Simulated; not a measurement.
## What a change does: geometry relaxation on Ge

System: Ge (C2/m, 4 atoms in the cell).
Method of run 1: DFT, PBE, plane waves, PAW, spin-polarised.

The structure derives from a Materials Project entry. Text and figures count atoms from 1; the logs count them from 0 in places.

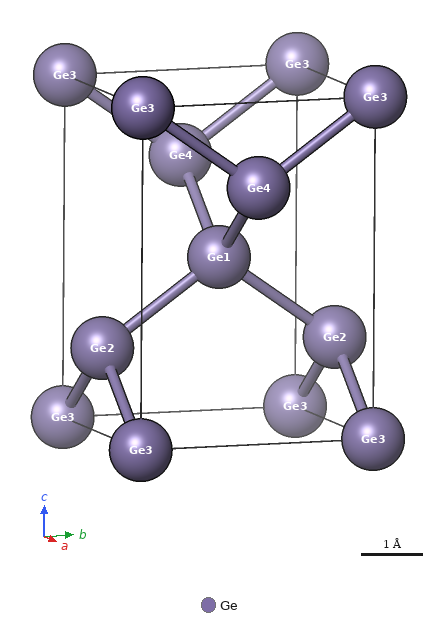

Fig. 1: The starting structure (ball-and-stick view of the cell of the calculation, seen slightly off an axis; atoms are numbered from 1 in the order of the input). Near neighbours in the crystal (not all of them lie inside the picture): Ge has 4 Ge at 2.47 to 2.52 Å.

**Input, run 1**
```yaml
crystal:
  lattice:
    - [2.879815858, 2.879815858, 0.0]
    - [-2.879815858, 2.879815858, 0.0]
    - [0.0814534929, 0.0814534929, 5.759631716]
  atoms:
    - { symbol: Ge, position: [0.5, 0.5, 0.5], spin: 2.0 }
    - { symbol: Ge, position: [0.5, 0.0, 0.25], spin: 2.0 }
    - { symbol: Ge, position: [0.0, 0.0, 0.0], spin: 3.0 }
    - { symbol: Ge, position: [0.0, 0.5, 0.75], spin: 3.0 }
basis:
  ecutwfc: 420
kpoints:
  mp_grid: { grid: [14, 14, 10] }
hamiltonian:
  xc: pbe
scf:
  occupations: { method: gaussian, width: 0.1 }
output:
  forces: true
  eigenvalues: true
  stress: true
relax:
  adjacent_minimum: "off"
  f_tol: 0.008
  max_steps: 40
magnetization:
  spin_polarized: true
```

Command:
```bash
dft run input.yaml --threads 1 --pin off --max-ram 2560MiB --backend cpu --events-out ev --progress --plain --runs-dir out
```

Hardware: 1 thread of Intel Xeon (Granite Rapids), 192 GiB of memory available, shared host.

**Output, shortened to warnings, some set-up lines, iterations and results (run 1)**
```
Warning: output.stress: scf.convergence.dr2_threshold = 6.4e-8 eV (the default of a walk held to its f_tol) is looser than the 4e-10 eV advised for a printed stress (1e-10 eV for each atom of the cell: 4). What an SCF threshold leaves in a stress goes as its square root, and in the free energy as the threshold itself, and one threshold admits the most on a small cell: of the crystals measured, …
WARN: the starting moments were not kept: the SCF closed with an absolute magnetisation of 1.9e-5 μB, where they sum to 10 μB in size (4 sites). That is at most 0.1 of that sum. Measured as dr2_m measures the in/out step, that magnetisation stands 1.7e-11 eV from none, at or under the dr2_threshold of 1.6e-6 eV: it is no larger than a step whose dr2_m would equal this threshold. The system may …
Basis set: ecut = 420 eV, 1887 PW (Γ), exchange–correlation on 60×60×80 points (8 copies of the dense FFT grid, shifted against one another)
Symmetry: 4 space group operations
k-points: 576 of 1960
Initial density: superposition of atomic densities (chi_scale 0.1, normalization cell)
[...]
SCF iter   1: F=—  HF=-17175.172321 eV  |F-HF|=—  |Δ(HF+E_count)|=         —  Δρ=2.44e-1 (↑2.40e-1 ↓2.44e-1)  dr2=8.13e-1  dr2_m=5.11e1  M=0.085 μB ∫|m|=0.242 μB  β_m=0.30  …
SCF iter   2: F=—  HF=-17177.588485 eV  |F-HF|=—  |Δ(HF+E_count)|=    2.42e0  Δρ=1.73e-1 (↑1.68e-1 ↓1.73e-1)  dr2=5.65e-1  dr2_m=2.53e1  M=0.046 μB ∫|m|=0.171 μB  β_m=0.30  …
SCF iter   3: F=—  HF=-17178.727960 eV  |F-HF|=—  |Δ(HF+E_count)|=    1.14e0  Δρ=1.20e-1 (↑1.19e-1 ↓1.20e-1)  dr2=4.38e-2  dr2_m=1.25e1  M=0.029 μB ∫|m|=0.121 μB  β_m=0.30  …
SCF iter   4: F=—  HF=-17179.327220 eV  |F-HF|=—  |Δ(HF+E_count)|=   5.99e-1  Δρ=8.42e-2 (↑8.41e-2 ↓8.42e-2)  dr2=2.29e-2  dr2_m=6.20e0  M=0.018 μB ∫|m|=0.090 μB  β_m=0.30  …
SCF iter   5: F=—  HF=-17179.633604 eV  |F-HF|=—  |Δ(HF+E_count)|=   3.06e-1  Δρ=5.96e-2 (↑5.96e-2 ↓5.88e-2)  dr2=1.80e-3  dr2_m=3.07e0  M=0.012 μB ∫|m|=0.067 μB  β_m=0.30  …
[... 18 lines ...]
SCF iter   1: F=—  HF=-17179.930121 eV  |F-HF|=—  |Δ(HF+E_count)|=         —  Δρ=3.30e-6 (↑3.30e-6 ↓3.13e-6)  dr2=3.47e-8  dr2_m=2.88e-10  M=-0.000 μB ∫|m|=0.000 μB  β_m=0.30 …
SCF iter   2: F=-17179.930121 eV  HF=-17179.930121 eV  |F-HF|=9.86e-10  |Δ(HF+E_count)|=   2.76e-8  Δρ=1.90e-6 (↑1.90e-6 ↓1.71e-6)  dr2=1.81e-8  dr2_m=1.72e-10  M=-0.000 μB …
SCF iter   3: F=-17179.930121 eV  HF=-17179.930121 eV  |F-HF|=6.89e-9  |Δ(HF+E_count)|=   1.65e-9  Δρ=1.17e-6 (↑1.17e-6 ↓1.06e-6)  dr2=9.35e-9  dr2_m=5.33e-11  M=-0.000 μB …
SCF 3 converged in 3 iterations: F = -17179.930121 eV  dr2 = 9.35e-9
relax step   3: F+E_penalty+E_count = -17179.93012067 eV  Δ(F+E_penalty+E_count) = -4.858e-8 eV  max|allowed force component| = 3.601e-3 eV/Å  Δτ_max = 0.0000 Å  (3 SCF …
SCF converged after 3 iterations
Magnetization: -0.0000 μB (28.0000 up, 28.0000 down)
Absolute magnetization: 0.0000 μB (∫|ρ↑−ρ↓|, with the PAW one-centre terms)
Spin contamination: 0.0000 ħ² per cell (⟨S²⟩ above its minimum at these occupations)
Per-site moments (μB) at R_I (Å): [(-2.370634068045729e-8, 1.0242878288159625), (-2.3706340634147855e-8, 1.0242878288159627), (-1.229853593270106e-8, 1.0242878288159627), (-1.2298535532692986e-8, 1.0242878288159625)]
Free energy (F): -17179.930121 eV
Harris-Foulkes:  -17179.930121 eV  (|F-HF|=6.89e-9)
Internal energy: -17179.929562 eV  (E = F + TS)
E sigma→0 (E₀):  -17179.929841 eV
Entropy (-TS):   -0.000559 eV (-0.140 meV/atom)
Fermi energy:    7.885935 eV
--- Per-component energies (eV) ---
  E_band       = -630.576410
  E_kinetic    = 443.480760
  E_local      = -10034.313830  (includes V_loc(G=0)·N_el)
  E_nonlocal   = 1672.729656
  E_hartree    = 4397.207366
  E_xc         = -301.197932
  E_vxc        = -256.948089  (∫ρ·V_xc dr)
  E_paw        = -8078.499448  (= ΣΔE_a)
  E_vpaw       = -1249.941037  (= ΣTr[D̂ρ^β])
  E_aug_tail   = 0.001255  (compensation charges beyond the density's cutoff)
  E_ewald      = -5279.337389
  E_smearing   = -0.000559  (= −TS)
  E_closure    = -0.000000  (closes the sum)
  Σ components = -17179.930121   (vs F -17179.930121, Δ=0.00e0)
--- Forces (eV/Å), atoms counted from 1 ---
  atom   1  Ge    -0.00360082    -0.00360082    -0.00312717
  atom   2  Ge     0.00360082     0.00360082     0.00312717
  atom   3  Ge    -0.00360078    -0.00360078    -0.00311771
  atom   4  Ge     0.00360078     0.00360078     0.00311771
  max |Σ_I F_I| component: 4.34e-19 eV/Å
--- Stress (GPa, compression-positive) ---
        0.051556      -0.019529      -0.758993
       -0.019529       0.051556      -0.758993
       -0.758993      -0.758993       0.079969
  P = ⅓ Tr σ = 0.0610 GPa (0.610 kbar)
--- Relaxed structure (3 steps of the walk, 3 accepted, 0 SCFs on fresh bases) ---
  F+E_penalty+E_count = -17179.93012067 eV   max|allowed force component| = 3.601e-3 eV/Å
  atoms:
    - { symbol: Ge, position: [0.5018695172186199, 0.5, 0.49996987681253935] }
    - { symbol: Ge, position: [0.4981304827813801, 0.0, 0.25003012318746065] }
    - { symbol: Ge, position: [0.0018695322902244351, -2.168404344971009e-19, -3.0248154765299706e-5] }
    - { symbol: Ge, position: [-0.001869532290224487, 0.5, 0.7500302481547652] }
```

For run 2 the input was changed thus:
```diff
-    - { symbol: Ge, position: [0.5, 0.5, 0.5], spin: 2.0 }
-    - { symbol: Ge, position: [0.5, 0.0, 0.25], spin: 2.0 }
-    - { symbol: Ge, position: [0.0, 0.0, 0.0], spin: 3.0 }
-    - { symbol: Ge, position: [0.0, 0.5, 0.75], spin: 3.0 }
+    - { symbol: Ge, position: [0.5, 0.5, 0.5] }
+    - { symbol: Ge, position: [0.5, 0.0, 0.25] }
+    - { symbol: Ge, position: [0.0, 0.0, 0.0] }
+    - { symbol: Ge, position: [0.0, 0.5, 0.75] }
-magnetization:
-  spin_polarized: true
```

Predict how the results change.

The energy is the same within 0.01 meV per atom. The SCF takes 14 iterations over all geometry steps against 22. On the same kind of shared host run 2 took about 0.32 times as long. The two runs start from different initial densities, which also moves the count.

**Output, shortened to warnings, some set-up lines, iterations and results (run 2)**
```
Warning: output.stress: scf.convergence.dr2_threshold = 6.4e-8 eV (the default of a walk held to its f_tol) is looser than the 4e-10 eV advised for a printed stress (1e-10 eV for each atom of the cell: 4). What an SCF threshold leaves in a stress goes as its square root, and in the free energy as the threshold itself, and one threshold admits the most on a small cell: of the crystals measured, …
Basis set: ecut = 420 eV, 1887 PW (Γ), exchange–correlation on 60×60×80 points (8 copies of the dense FFT grid, shifted against one another)
Symmetry: 8 space group operations
k-points: 576 of 1960
Initial density: superposition of atomic densities (neutral atoms: chi_scale 0, normalization atom), corrected by the library's trained network
[...]
SCF iter   1: F=—  HF=-17179.928874 eV  |F-HF|=—  |Δ(HF+E_count)|=         —  Δρ=1.56e-3  dr2=2.88e-3  ethr=1.77e-3  ⟨swp⟩=5.8  Hψ=74508  notcnv=0
SCF iter   2: F=—  HF=-17179.927635 eV  |F-HF|=—  |Δ(HF+E_count)|=   1.24e-3  Δρ=1.23e-3  dr2=1.86e-3  ethr=5.15e-6  ⟨swp⟩=2.0  Hψ=35752  notcnv=0
SCF iter   3: F=—  HF=-17179.927584 eV  |F-HF|=—  |Δ(HF+E_count)|=   5.13e-5  Δρ=6.99e-4  dr2=8.50e-4  ethr=3.32e-6  ⟨swp⟩=2.8  Hψ=33044  notcnv=0
SCF iter   4: F=—  HF=-17179.927933 eV  |F-HF|=—  |Δ(HF+E_count)|=   3.49e-4  Δρ=4.21e-4  dr2=7.78e-5  ethr=1.52e-6  ⟨swp⟩=2.0  Hψ=23221  notcnv=0
SCF iter   5: F=—  HF=-17179.927934 eV  |F-HF|=—  |Δ(HF+E_count)|=   1.10e-6  Δρ=6.86e-5  dr2=6.18e-6  ethr=1.39e-7  ⟨swp⟩=2.0  Hψ=34746  notcnv=0
[... 10 lines ...]
SCF iter   1: F=—  HF=-17179.930058 eV  |F-HF|=—  |Δ(HF+E_count)|=         —  Δρ=9.97e-6  dr2=1.55e-7  ethr=2.77e-10  ⟨swp⟩=1.0  Hψ=52992  notcnv=0
SCF iter   2: F=—  HF=-17179.930121 eV  |F-HF|=—  |Δ(HF+E_count)|=   6.26e-5  Δρ=7.44e-6  dr2=9.47e-8  ethr=2.77e-10  ⟨swp⟩=2.0  Hψ=22910  notcnv=0
SCF iter   3: F=-17179.930121 eV  HF=-17179.930121 eV  |F-HF|=1.52e-9  |Δ(HF+E_count)|=   7.32e-8  Δρ=2.33e-6  dr2=6.11e-9  ethr=1.14e-10  ⟨swp⟩=4.0  Hψ=58780  notcnv=0
SCF 3 converged in 3 iterations: F = -17179.930121 eV  dr2 = 6.11e-9
relax step   3: F+E_penalty+E_count = -17179.93012067 eV  Δ(F+E_penalty+E_count) = -2.228e-8 eV  max|allowed force component| = 3.604e-3 eV/Å  Δτ_max = 0.0000 Å  (3 SCF …
SCF converged after 3 iterations
Free energy (F): -17179.930121 eV
Harris-Foulkes:  -17179.930121 eV  (|F-HF|=1.52e-9)
Internal energy: -17179.929562 eV  (E = F + TS)
E sigma→0 (E₀):  -17179.929841 eV
Entropy (-TS):   -0.000559 eV (-0.140 meV/atom)
Fermi energy:    7.885934 eV
--- Per-component energies (eV) ---
  E_band       = -630.579438
  E_kinetic    = 443.480344
  E_local      = -10034.316759  (includes V_loc(G=0)·N_el)
  E_nonlocal   = 1672.728908
  E_hartree    = 4397.209894
  E_xc         = -301.197844
  E_vxc        = -256.947962  (∫ρ·V_xc dr)
  E_paw        = -8078.497964  (= ΣΔE_a)
  E_vpaw       = -1249.941826  (= ΣTr[D̂ρ^β])
  E_aug_tail   = 0.001255  (compensation charges beyond the density's cutoff)
  E_ewald      = -5279.337395
  E_smearing   = -0.000559  (= −TS)
  E_closure    = -0.000000  (closes the sum)
  Σ components = -17179.930121   (vs F -17179.930121, Δ=0.00e0)
--- Forces (eV/Å), atoms counted from 1 ---
  atom   1  Ge    -0.00360419    -0.00360419    -0.00312214
  atom   2  Ge     0.00360419     0.00360419     0.00312214
  atom   3  Ge    -0.00360419    -0.00360419    -0.00312214
  atom   4  Ge     0.00360419     0.00360419     0.00312214
  max |Σ_I F_I| component: 1.30e-18 eV/Å
--- Stress (GPa, compression-positive) ---
        0.051545      -0.019530      -0.759023
       -0.019530       0.051545      -0.759023
       -0.759023      -0.759023       0.079962
  P = ⅓ Tr σ = 0.0610 GPa (0.610 kbar)
--- Relaxed structure (3 steps of the walk, 3 accepted, 0 SCFs on fresh bases) ---
  F+E_penalty+E_count = -17179.93012067 eV   max|allowed force component| = 3.604e-3 eV/Å
  atoms:
    - { symbol: Ge, position: [0.5018695519852687, 0.49999999999999994, 0.4999698123401883] }
    - { symbol: Ge, position: [0.49813044801473116, 0.0, 0.2500301876598117] }
    - { symbol: Ge, position: [0.0018695519852688037, 0.0, -3.01876598117197e-5] }
    - { symbol: Ge, position: [-0.0018695519852688428, 0.5, 0.7500301876598117] }
```

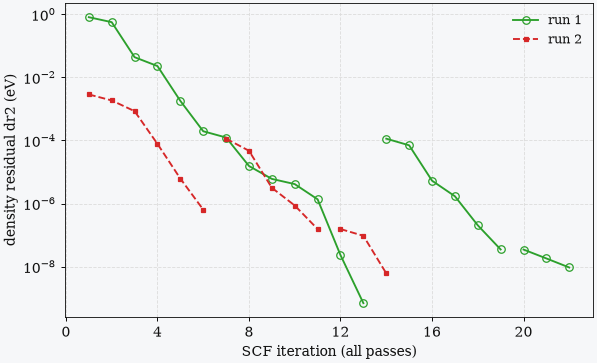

Fig. 2: Convergence of the two runs: density residual dr2 against the SCF iteration. A break in a curve parts two SCF passes. Run 1 takes 22 iterations in all, and run 2 takes 14.

**The two runs side by side**

```tsv
quantity	run 1	run 2
outcome	converged	converged
free energy per atom (eV)	−4294.9825	−4294.9825
gap on the mesh (eV)	0.00	0.00
net moment of the cell (μB)	0.00	–
absolute moment of the cell (μB)	0.00	–
pressure (GPa)	0.06	0.06
largest force (eV/Å)	0.006	0.006
SCF iterations	22	14
irreducible k-points	576	576
wall time (shared host)	6 min	1.9 min
```

For run 1: Warnings: starting moments were lost or changed; the SCF threshold is looser than advised for the printed stress. For run 2: Warnings: the SCF threshold is looser than advised for the printed stress.
